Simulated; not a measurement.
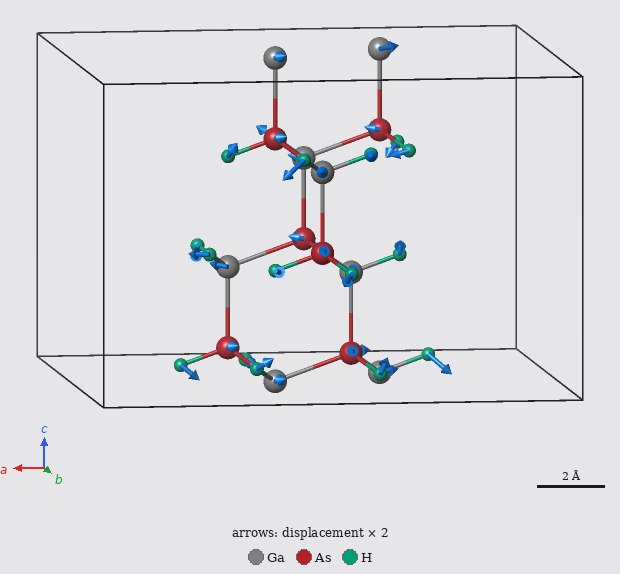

A relaxation of a wire of composition GaAsH$_{3}$. The starting structure is drawn; blue arrows show the displacements (the part carried along by the change of the cell is left out), magnified 2 times.

The picture is a ball-and-stick view of the cell of the calculation, with the vacuum cut short, seen from a free direction.

Case: wire along [1 1 1], 12 atoms a period, capped with H.

The calculation used DFT PBEsol, scalar-relativistic, plane waves, PAW.

Input file:
```yaml
crystal:
  lattice:
    - [16.5, 0.0, 0.0]
    - [0.0, 15.9, 0.0]
    - [0.0, 0.0, 9.8004198475]
  atoms:
    - { symbol: Ga, position: [0.5714279262, 0.5, 0.0] }
    - { symbol: As, position: [0.5014284985, 0.3741822438, 0.4166666667] }
    - { symbol: Ga, position: [0.4314290709, 0.5, 0.3333333333] }
    - { symbol: As, position: [0.6414273538, 0.3741822438, 0.0833333333] }
    - { symbol: As, position: [0.5014284985, 0.6258177562, 0.4166666667] }
    - { symbol: As, position: [0.3614296433, 0.3741822438, 0.75] }
    - { symbol: Ga, position: [0.3614296433, 0.3741822438, 0.0] }
    - { symbol: Ga, position: [0.6414273538, 0.3741822438, 0.3333333333] }
    - { symbol: Ga, position: [0.5014284985, 0.6258177562, 0.6666666667] }
    - { symbol: As, position: [0.4314290709, 0.5, 0.0833333333] }
    - { symbol: Ga, position: [0.5014284985, 0.3741822438, 0.6666666667] }
    - { symbol: As, position: [0.5714279262, 0.5, 0.75] }
    - { symbol: H, position: [0.6162827806, 0.5806226184, 0.0533990728] }
    - { symbol: H, position: [0.4580021427, 0.2961272247, 0.3649682012] }
    - { symbol: H, position: [0.3417193621, 0.5, 0.3867324062] }
    - { symbol: H, position: [0.5980009979, 0.2961272247, 0.0316348679] }
    - { symbol: H, position: [0.7282800655, 0.3741822438, 0.0316348679] }
    - { symbol: H, position: [0.4580021427, 0.7038727753, 0.3649682012] }
    - { symbol: H, position: [0.5882812103, 0.6258177562, 0.3649682012] }
    - { symbol: H, position: [0.3180032875, 0.4522372628, 0.6983015346] }
    - { symbol: H, position: [0.3180032875, 0.2961272247, 0.6983015346] }
    - { symbol: H, position: [0.2717199345, 0.3741822438, 0.0533990728] }
    - { symbol: H, position: [0.4062844977, 0.2935596254, 0.0533990728] }
    - { symbol: H, position: [0.6862822082, 0.4548048621, 0.3867324062] }
    - { symbol: H, position: [0.6862822082, 0.2935596254, 0.3867324062] }
    - { symbol: H, position: [0.4117187897, 0.6258177562, 0.7200657395] }
    - { symbol: H, position: [0.546283353, 0.7064403746, 0.7200657395] }
    - { symbol: H, position: [0.3880027151, 0.5780550191, 0.0316348679] }
    - { symbol: H, position: [0.546283353, 0.2935596254, 0.7200657395] }
    - { symbol: H, position: [0.6582806379, 0.5, 0.6983015346] }
basis:
  ecutwfc: 420
kpoints:
  mp_grid: { grid: [1, 1, 4] }
hamiltonian:
  xc: pbesol
scf:
  occupations: { method: gaussian, width: 0.05 }
output:
  forces: true
  stress: true
  eigenvalues: true
  populations: true
  write_density: true
  write_potential: true
  elf: true
  volumetric_format: npy
relax:
  adjacent_minimum: "off"
  f_tol: 0.02
  max_steps: 45
  cell: { fix: [a, b, alpha, beta, gamma], stress_tol: 0.03 }
```

Launched with:
```bash
dft run input.yaml --threads 4 --pin off --max-ram 11264MiB --backend cpu --events-out ev --progress --plain --runs-dir out
```

Which element moves most?

Hydrogen: up to 0.50 Å, against 0.33 Å for gallium.

What happened in the run?

The largest moves relative to the centre of the atoms, 0.50 Å, are those of H22 and H25. Largest moves by element: H 0.50 Å, Ga 0.33 Å, As 0.26 Å. Along the periodic axis the drawn cell goes c 9.800 → 9.739 Å (−0.6 %). Near-neighbour distances that change, for instance: As4–Ga8 2.450 → 2.488 Å, As2–Ga8 2.450 → 2.470 Å, Ga7–H22 1.570 → 1.552 Å, As2–Ga11 2.450 → 2.438 Å. Among the angles between lasting bonds that change: H24–Ga8–H25 109.5° → 125.9°, Ga9–As12–Ga11 109.5° → 122.8°, H16–As4–H17 109.5° → 96.7°. After 11 accepted moves (13 points after the start) the energy has fallen by 0.894 eV per cell of the calculation. Largest force component: 0.7 eV/Å at the start, 0.013 eV/Å at the end. The line search rejected the trial step at point 5 of the run, counted from 0. At 1 point the geometry stayed and the basis and grid were re-selected for the new cell (energy shift of 1.5 meV per cell of the calculation at most each time).

The PBEsol cell relaxation behind this (30 atoms in its input) took 8.2 min on 4 threads of Arm Neoverse V1, with a peak memory of 3.7 GiB. The host was shared with other jobs. The program was a development build.
